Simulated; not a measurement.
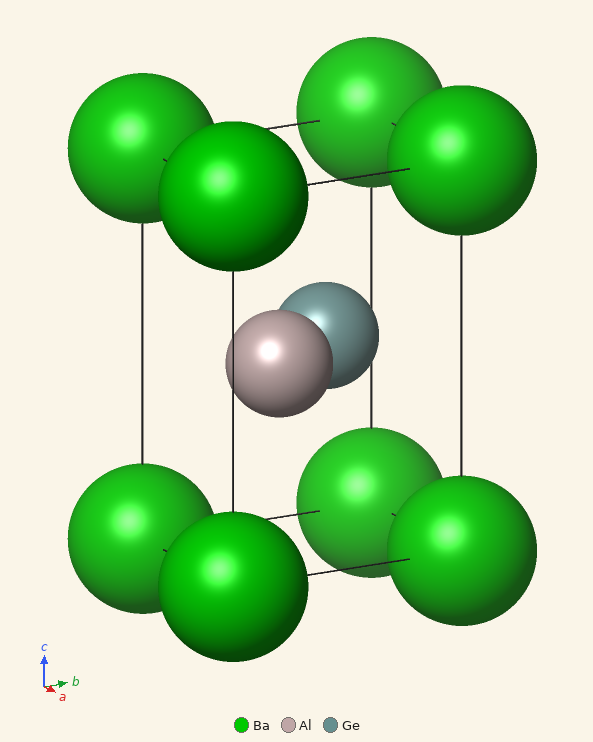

Crystal structure, spheres-only style, seen slightly off an axis. The conventional unit cell is outlined; an atom on or near a face, edge or corner is repeated at each equivalent position.

Q: Work out the formula from the picture.

A: BaAlGe. The cell holds 1 Ba, 1 Al, 1 Ge, counting shared atoms by their share.

Q: Give the crystal system and centring.

A: Primitive hexagonal.

Q: Identify the space group.

A: P-6m2 (No. 187), with Ba on 1a, Al on 1f and Ge on 1d.

The cell started as a structure listed in the Materials Project. Earlier steps of the study may have refined or changed the cell and positions. It went into a calculation with the program.

Time and hardware: the run behind this (3 atoms in its input) needed 55 s of wall time on one thread (processor not recorded). The program was a development build.
